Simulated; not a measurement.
A series of calculations on SrCd15Te16

**1. Relaxation**

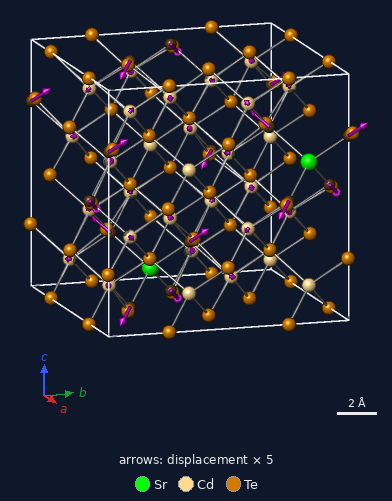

A relaxation of a defect cell of composition SrCd15Te16. The starting structure is drawn faded, the final one solid; purple arrows show the displacements, magnified 5 times.

A ball-and-stick model of the conventional cell (2 times the calculation's cell) (origin shifted), seen slightly off an axis. Lengths and directions refer to the drawn axes.

Case: Sr on a Cd site (a), charge +0, atoms relaxed at the host's cell.

The calculation used DFT PBE, scalar-relativistic, plane waves, PAW.

The input:
```yaml
crystal:
  lattice:
    - [-6.6192623106, 6.6192623106, 6.6192623106]
    - [6.6192623106, -6.6192623106, 6.6192623106]
    - [6.6192623106, 6.6192623106, -6.6192623106]
  atoms:
    - { symbol: Sr, position: [0.0, 0.25, 0.75] }
    - { symbol: Cd, position: [0.0, 0.5, 0.5] }
    - { symbol: Cd, position: [0.0, 0.75, 0.25] }
    - { symbol: Cd, position: [0.25, 0.0, 0.75] }
    - { symbol: Cd, position: [0.0, 0.0, 0.0] }
    - { symbol: Cd, position: [0.25, 0.25, 0.5] }
    - { symbol: Cd, position: [0.25, 0.5, 0.25] }
    - { symbol: Cd, position: [0.5, 0.75, 0.75] }
    - { symbol: Cd, position: [0.25, 0.75, 0.0] }
    - { symbol: Cd, position: [0.5, 0.0, 0.5] }
    - { symbol: Cd, position: [0.5, 0.25, 0.25] }
    - { symbol: Cd, position: [0.75, 0.5, 0.75] }
    - { symbol: Cd, position: [0.5, 0.5, 0.0] }
    - { symbol: Cd, position: [0.75, 0.75, 0.5] }
    - { symbol: Cd, position: [0.75, 0.0, 0.25] }
    - { symbol: Cd, position: [0.75, 0.25, 0.0] }
    - { symbol: Te, position: [0.25, 0.5, 0.0] }
    - { symbol: Te, position: [0.25, 0.75, 0.75] }
    - { symbol: Te, position: [0.25, 0.0, 0.5] }
    - { symbol: Te, position: [0.5, 0.25, 0.0] }
    - { symbol: Te, position: [0.25, 0.25, 0.25] }
    - { symbol: Te, position: [0.5, 0.5, 0.75] }
    - { symbol: Te, position: [0.5, 0.75, 0.5] }
    - { symbol: Te, position: [0.75, 0.0, 0.0] }
    - { symbol: Te, position: [0.5, 0.0, 0.25] }
    - { symbol: Te, position: [0.75, 0.25, 0.75] }
    - { symbol: Te, position: [0.75, 0.5, 0.5] }
    - { symbol: Te, position: [0.0, 0.75, 0.0] }
    - { symbol: Te, position: [0.75, 0.75, 0.25] }
    - { symbol: Te, position: [0.0, 0.0, 0.75] }
    - { symbol: Te, position: [0.0, 0.25, 0.5] }
    - { symbol: Te, position: [0.0, 0.5, 0.25] }
  host:
    lattice:
      - [0.0, 3.3096311553, 3.3096311553]
      - [3.3096311553, 0.0, 3.3096311553]
      - [3.3096311553, 3.3096311553, 0.0]
    atoms:
      - { symbol: Cd, position: [0.0, 0.0, 0.0] }
      - { symbol: Te, position: [0.25, 0.25, 0.25] }
basis:
  ecutwfc: 420
  xc_grid: 2
kpoints:
  mp_grid: { grid: [2, 2, 2], shift: [0.5, 0.5, 0.5] }
hamiltonian:
  xc: pbe
scf:
  occupations: { method: gaussian, width: 0.01 }
output:
  forces: true
  stress: false
  eigenvalues: true
  charged_corrections:
    defect_position: [0.0, 0.25, 0.75]
    epsilon: [[12.6022, 0.0, 0.0], [0.0, 12.6022, 0.0], [0.0, 0.0, 12.6022]]
  write_density: true
  write_potential: true
  elf: true
  volumetric_format: npy
relax:
  adjacent_minimum: "off"
  f_tol: 0.025
  max_steps: 45
```

Command:
```bash
dft run input.yaml --threads 4 --pin off --max-ram 10240MiB --backend cpu --events-out ev --progress --plain --runs-dir out
```

### Atoms of which element are displaced furthest, and by how much?

Tellurium: up to 0.29 Å, against 0.08 Å for cadmium.

### Describe the change and its energy.

Over 3 geometry steps the energy falls by 0.979 eV per cell of the calculation. The largest force component goes from 1.1 to 0.0099 eV/Å. The largest moves, 0.29 Å, are those of Te17, Te26, Te30 and Te31. Te31 goes along [−1 −1 1]. By element the largest moves are Te 0.29 Å, Cd 0.08 Å. Sr stays in place. The cell stays as it was. Some distances before and after: Sr1–Te17 2.866 → 3.151 Å, Cd10–Te19 2.866 → 2.841 Å, Cd10–Te23 2.866 → 2.861 Å. Bond angles that change, for instance: Te27–Cd14–Te30 109.5° → 104.3°, Sr1–Te17–Cd7 109.5° → 105.0°, Cd7–Te17–Cd9 109.5° → 113.6°.

**2. Relaxation**

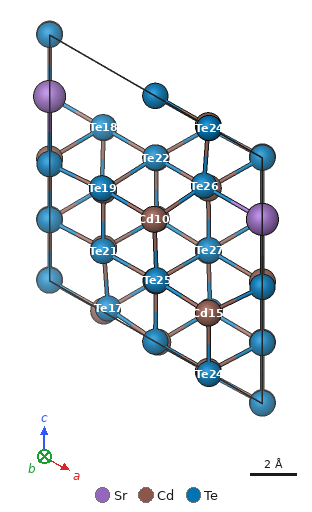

This is the input geometry for a relaxation of a defect cell of composition SrCd$_{15}$Te$_{16}$ (cell charge +1). Style: ball-and-stick. Shown: the cell of the calculation, along the b axis.

Case: Sr on a Cd site (a), charge +1, atoms relaxed at the host's cell.

Theory: DFT PBE, scalar-relativistic, plane waves, PAW.

The input:
```yaml
crystal:
  lattice:
    - [-6.6192623106, 6.6192623106, 6.6192623106]
    - [6.6192623106, -6.6192623106, 6.6192623106]
    - [6.6192623106, 6.6192623106, -6.6192623106]
  atoms:
    - { symbol: Sr, position: [0.0, 0.25, 0.75], spin: 0.2 }
    - { symbol: Cd, position: [0.0, 0.5039473855, 0.4956596243] }
    - { symbol: Cd, position: [0.0, 0.75, 0.25] }
    - { symbol: Cd, position: [0.2539473855, -0.0043403757, 0.75] }
    - { symbol: Cd, position: [0.0, -0.0043403757, 0.0039473855] }
    - { symbol: Cd, position: [0.2539473855, 0.25, 0.4956596243] }
    - { symbol: Cd, position: [0.2543403757, 0.5043403757, 0.2582877612] }
    - { symbol: Cd, position: [0.5, 0.75, 0.75] }
    - { symbol: Cd, position: [0.2543403757, 0.7582877612, 0.0043403757] }
    - { symbol: Cd, position: [0.4917122388, -0.0039473855, 0.4960526145] }
    - { symbol: Cd, position: [0.5, 0.25, 0.25] }
    - { symbol: Cd, position: [0.7456596243, 0.5039473855, 0.75] }
    - { symbol: Cd, position: [0.5082877612, 0.5043403757, 0.0043403757] }
    - { symbol: Cd, position: [0.7460526145, 0.7417122388, 0.4960526145] }
    - { symbol: Cd, position: [0.7460526145, -0.0039473855, 0.2417122388] }
    - { symbol: Cd, position: [0.7456596243, 0.25, 0.0039473855] }
    - { symbol: Te, position: [0.2748650198, 0.5248650198, 0.0248650198], spin: 0.2 }
    - { symbol: Te, position: [0.2509315987, 0.7468690666, 0.75] }
    - { symbol: Te, position: [0.2459374679, -0.0009315987, 0.4990684013] }
    - { symbol: Te, position: [0.4968690666, 0.25, 0.0009315987] }
    - { symbol: Te, position: [0.2509315987, 0.25, 0.2468690666] }
    - { symbol: Te, position: [0.4968690666, 0.5009315987, 0.75] }
    - { symbol: Te, position: [0.5031309334, 0.7531309334, 0.5040625321] }
    - { symbol: Te, position: [0.7490684013, -0.0009315987, -0.0040625321] }
    - { symbol: Te, position: [0.5031309334, 0.0040625321, 0.2531309334] }
    - { symbol: Te, position: [0.7251349802, 0.25, 0.75], spin: 0.2 }
    - { symbol: Te, position: [0.7490684013, 0.4959374679, 0.4990684013] }
    - { symbol: Te, position: [0.0, 0.7468690666, 0.0009315987] }
    - { symbol: Te, position: [0.7540625321, 0.7531309334, 0.2531309334] }
    - { symbol: Te, position: [0.0, -0.0248650198, 0.75], spin: 0.2 }
    - { symbol: Te, position: [0.0, 0.25, 0.4751349802], spin: 0.2 }
    - { symbol: Te, position: [0.0, 0.5009315987, 0.2468690666] }
  host:
    lattice:
      - [0.0, 3.3096311553, 3.3096311553]
      - [3.3096311553, 0.0, 3.3096311553]
      - [3.3096311553, 3.3096311553, 0.0]
    atoms:
      - { symbol: Cd, position: [0.0, 0.0, 0.0] }
      - { symbol: Te, position: [0.25, 0.25, 0.25] }
total_charge: 1
basis:
  ecutwfc: 420
  xc_grid: 2
kpoints:
  mp_grid: { grid: [2, 2, 2], shift: [0.5, 0.5, 0.5] }
hamiltonian:
  xc: pbe
scf:
  occupations: { method: gaussian, width: 0.01 }
output:
  forces: true
  stress: false
  eigenvalues: true
  populations: true
  charged_corrections:
    defect_position: [0.0, 0.25, 0.75]
    epsilon: [[12.6022, 0.0, 0.0], [0.0, 12.6022, 0.0], [0.0, 0.0, 12.6022]]
  write_density: true
  write_potential: true
  elf: true
  volumetric_format: npy
magnetization:
  spin_polarized: true
relax:
  adjacent_minimum: "off"
  f_tol: 0.025
  max_steps: 45
```

Run as
```bash
dft run input.yaml --threads 4 --pin off --max-ram 10240MiB --backend cpu --events-out ev --progress --plain --runs-dir out
```

> Predict the outcome.

After 2 geometry steps the energy has fallen by 6.4 meV per cell of the calculation. Largest force component: 0.062 eV/Å at the start, 0.0049 eV/Å at the end. The largest moves, 0.025 Å, are those of Te17, Te26, Te30 and Te31. Te26 goes along −a. By element the largest moves are Te 0.025 Å, Cd 0.004 Å. Sr stays in place. The lattice vectors keep their values. Near-neighbour distances that change, for instance: Sr1–Te17 3.151 → 3.177 Å, Cd10–Te19 2.841 → 2.845 Å. The run took 7.7 min on 4 threads of Intel(R) Xeon(R) Processor @ 2.50GHz (Skylake/Cascade Lake), with other jobs on the host, peak memory 6.7 GiB.

Limits of the set-up: the cell is charged, on a uniform background, and energies carry no finite-size correction.

**3. Defect**

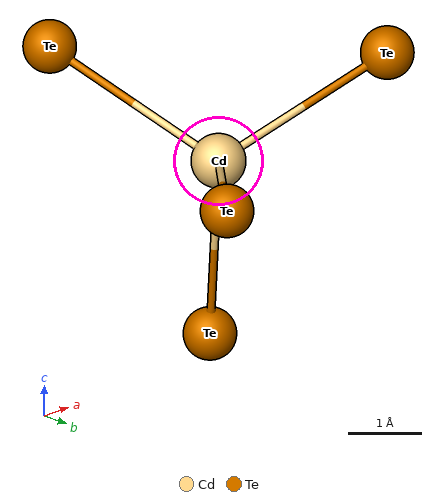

Perfect CdTe. A ball-and-stick model of the atoms within 3.3 Å of one point, seen from a free direction.

These are results of DFT PBE, scalar-relativistic, plane waves, PAW, not measurements. Set-up: plane-wave cutoff 420 eV; k-point mesh 2 × 2 × 2; occupations gaussian; smearing width 0.01 eV; mesh shifted by (0.5, 0.5, 0.5); collinear spin. The cell is small and the k-mesh coarse, so the numbers are rough. A uniform background neutralises the charged cell. The axes drawn are those of the host's conventional cell.

A cadmium atom is replaced by strontium at the ringed place, in charge state +1. The supercell has 32 sites, and the atoms are relaxed at the host's cell.

> How do the neighbours respond?

In the host the Cd atom has 4 Te at 2.87 Å; the Sr atom ends with 4 Te at 3.18 Å. Of the host's atoms, a tellurium atom moves furthest from its site, by 0.31 Å.

The relaxed defect, seen from the same direction:

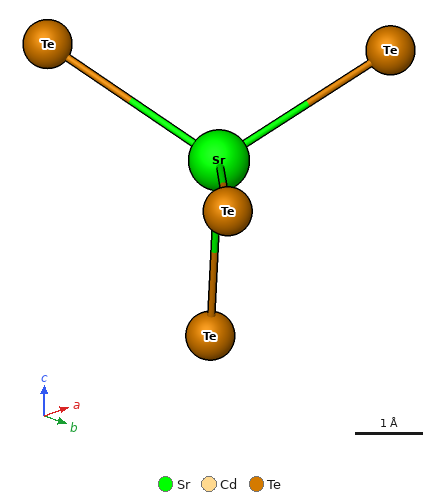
